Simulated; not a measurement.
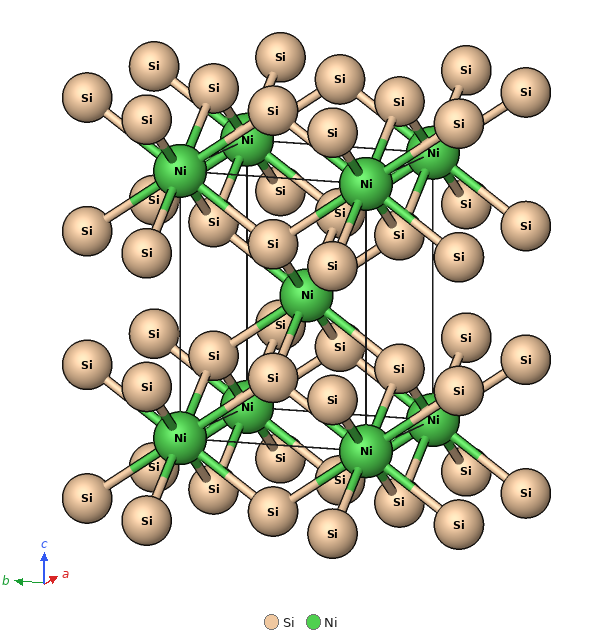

The image is a ball-and-stick drawing of a crystal, viewed from a general direction. The conventional unit cell is drawn as a box. Some atoms of the next cells are drawn as well.

Si2Ni, space group Immm (No. 71), a = 3.71 Å, b = 4.00 Å, c = 5.45 Å, α = 90.00°, β = 90.00°, γ = 90.00°.

Level of theory and settings: unnamed code, DFT PBE, scalar-relativistic, plane waves, PAW, plane waves up to 420 eV, k-points about 0.13 Å⁻¹ apart, Gaussian smearing of 0.15 eV, no spin polarisation (a spin-restricted run, not always the ground state).

**How large a gap does the method give, if there is one?**

A metal: bands cross the Fermi level.

**State the hydrostatic pressure.**

The computed pressure is 0.9 GPa (compressed: it would expand). The stress isn't hydrostatic: its largest component is 8.2 GPa in size.

It goes back to a structure as deposited in the Crystallography Open Database. The cell was then strained or its atoms displaced on purpose. It was run through an electronic-structure code as a DFT input.

Time and hardware: the PBE single point behind this (3 atoms in its input) took 14 s of wall time on one thread of Intel Xeon Platinum 8488C (Sapphire Rapids), with a peak memory of 0.68 GiB. The host was shared, and the program was a development build.
